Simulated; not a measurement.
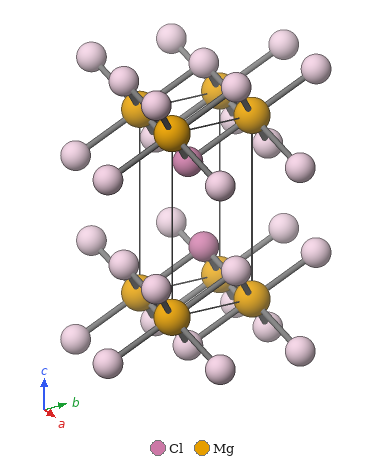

Shown here is a ball-and-stick view of the crystal, taken slightly off an axis. One simulation cell is framed, with atoms on its boundary repeated. Atoms of adjacent cells appear where they bond to atoms in the box, in fainter colours.

```xyz
3
Lattice="3.6533 0.0000 0.0000 -1.8267 3.1639 0.0000 0.0000 0.0000 5.9471" Properties=species:S:1:pos:R:3 pbc="T T T"
Cl   -0.0002    2.1094    1.3678
Cl    1.8268    1.0545    4.5792
Mg    0.0000    0.0000    0.0000
```

Setup: DFT, PAW plane waves, PBE; a 420 eV plane-wave basis, k-point mesh 8×8×5, Fermi-Dirac smearing of 0.03 eV, no spin polarisation.

Q: How charged are the atoms, by the Bader scheme?

A: Mg +1.70 e; Cl -0.85 e.

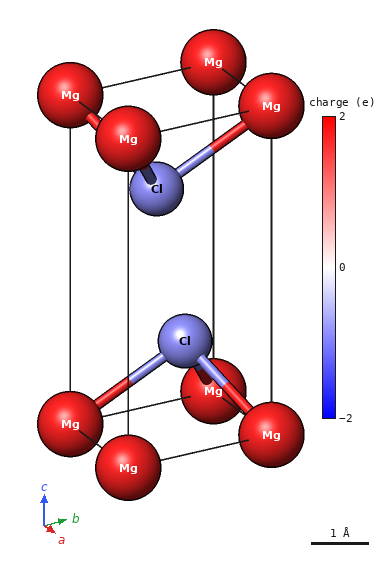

The atoms coloured by those charges.

Note that this is a structure as deposited in the Crystallography Open Database, scaled to 101.0 % of the listed volume, and that it hasn't been relaxed. The program was used for an electronic-structure calculation on it.

Cost: the run behind this (3 atoms in its input) took 13 s of wall time on one thread (processor not recorded). The program was a development build.
